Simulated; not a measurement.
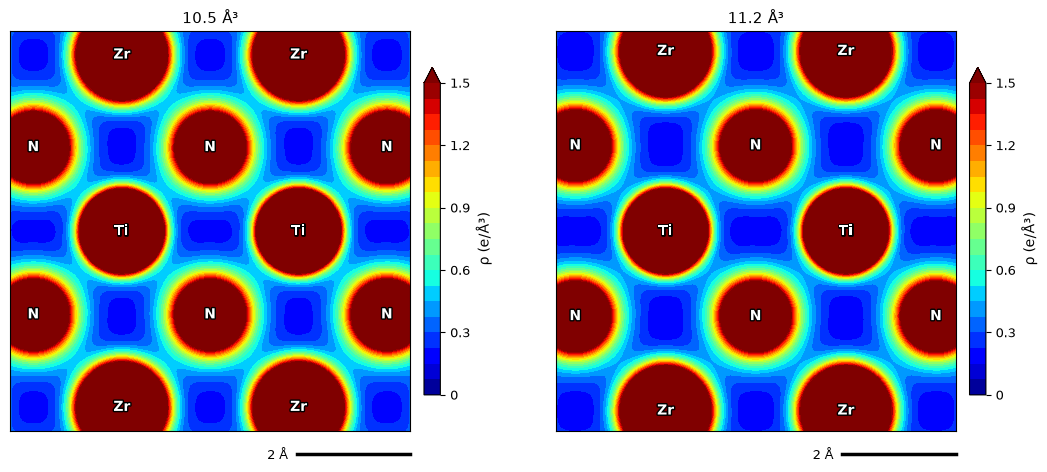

ZrTiN$_{2}$. The valence pseudo-density of cells scaled evenly to different volumes (given per atom above each panel), on the (110) plane of each (indices in the axes of the cell below), at one length scale and on one colour scale.

A structure from a database of computed crystals, not necessarily the ambient phase.

Theory: Kohn-Sham DFT of a periodic cell, r2SCAN, built-in PAW.

Core electrons are frozen (PAW), and the valence fields are smoothed inside the atomic spheres.

The largest cell:

```
Zr Ti N
1.0
     3.16867    0.00000    0.00000
    -1.58434    0.91472    5.15205
     1.58434   -2.74415    0.00000
Zr Ti N
1 1 2
Direct
  0.50000 0.50000 0.50000
  0.00000 0.00000 0.00000
  0.25633 0.76898 0.25633
  0.74367 0.23102 0.74367
```

| volume (Å³/atom) | Ti–N contact in the plane (Å) | ρ at its midpoint (e/Å³) | pressure (GPa) | 
| --- | --- | --- | --- |
| 10.54 | 2.139 | 0.487 | 6.3 | 
| 10.98 | 2.168 | ? | ? | 
| 11.20 | 2.183 | 0.445 | −9.8 | 

> What values belong in the row with question marks?

Over the known rows ln ρ falls by 2.05 per Å of Ti–N distance (the line through the two), which gives 0.459 e/Å³ at 2.168 Å; the calculation gives 0.459 e/Å³. For the pressure, a straight line in volume between the neighbouring rows gives −4.4 GPa; the calculation gives −5.0, lower because pressure rises ever faster on compression.

Timing: 3 timed runs behind this (r2SCAN single point; inputs of 4 atoms) took 12 to 14 s of wall time each, on 2 threads of Arm Neoverse V1. Launch command: `dft run input.yaml --threads 2 --pin off --max-ram 5632MiB --backend cpu --events-out ev --progress --plain --runs-dir out`. The hosts were shared, so the times are rough. The program was a development build.
